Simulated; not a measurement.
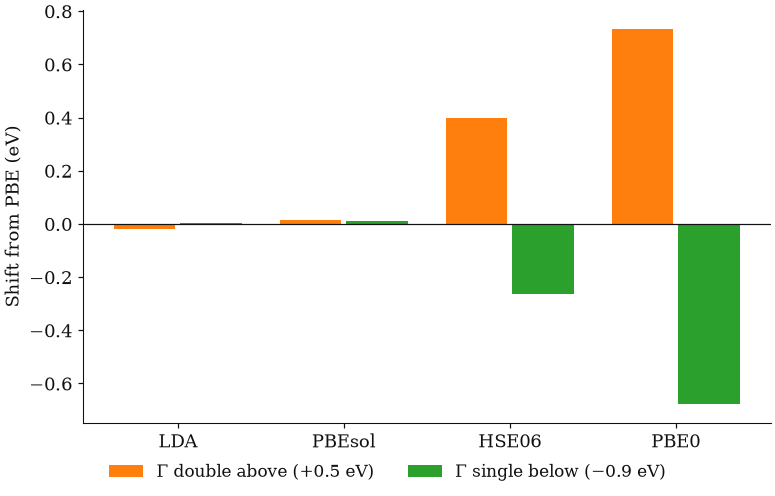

Levels near the Fermi level of TiAu, space group P4/nmm (No. 129), 4 atoms in the cell (a = 3.322 Å, c = 6.103 Å (tetragonal axes)), a metal, by five methods on one cell, as shifts from PBE. Each level is counted from the Fermi level of its run and named by k point, degeneracy (spin aside) and side; the legend gives its PBE energy.

Question: Which method departs most from PBE, and how?

Answer: PBE0: it moves Γ double above by +0.73 eV and Γ single below by −0.68 eV. Exact exchange pushes filled levels down from the Fermi level and so widens the occupied bands.

```
method  Γ double above (eV)  Γ single below (eV)
   LDA                 0.51                −0.88
   PBE                 0.52                −0.89
PBEsol                 0.54                −0.87
 HSE06                 0.92                −1.15
  PBE0                 1.26                −1.56
```

Settings. LDA: built-in PAW, 8×8×5 k mesh, 420 eV cutoff, Fermi-Dirac smearing of 0.05 eV. PBE: built-in PAW, 8×8×5 k mesh, 420 eV cutoff, Fermi-Dirac smearing of 0.05 eV. PBEsol: built-in PAW, 8×8×5 k mesh, 420 eV cutoff, Fermi-Dirac smearing of 0.05 eV. HSE06: built-in PAW, 5×5×3 k mesh in the self-consistent step, 420 eV cutoff, Fermi-Dirac smearing of 0.05 eV. PBE0: built-in PAW, 5×5×3 k mesh in the self-consistent step, 420 eV cutoff, Fermi-Dirac smearing of 0.05 eV. No run carries moments or holds spin-orbit coupling.

Spin-orbit coupling is left out, which matters for Au. Most measured crystals of this composition in the Crystallography Open Database have another space group (No. 51). LDA, PBEsol, HSE06 and PBE0: the PAW data sets were made with another functional. HSE06 and PBE0: the k mesh is coarse, so the values aren't converged, least of all with exact exchange. PBE0: unscreened exact exchange wrongly thins out the states at the Fermi level of a metal. The meshes or smearings differ, which moves the Fermi levels.

Cost: 5 timed runs behind this (inputs of 4 atoms) took 2.9 to 28 s of wall time each (median 10 s), on 2 threads of various Arm Neoverse and Intel Xeon processors. Of these: PBE single point, 2.9 s; LDA single point, 5.4 s; PBEsol band structure, 10 s. Launch command of the longest: `dft run input.yaml --threads 2 --pin off --max-ram 5632MiB --backend cpu --events-out ev --progress --plain --runs-dir out`. Each time covers all that its run computed. The hosts were shared, so the times are rough. The program was a development build.
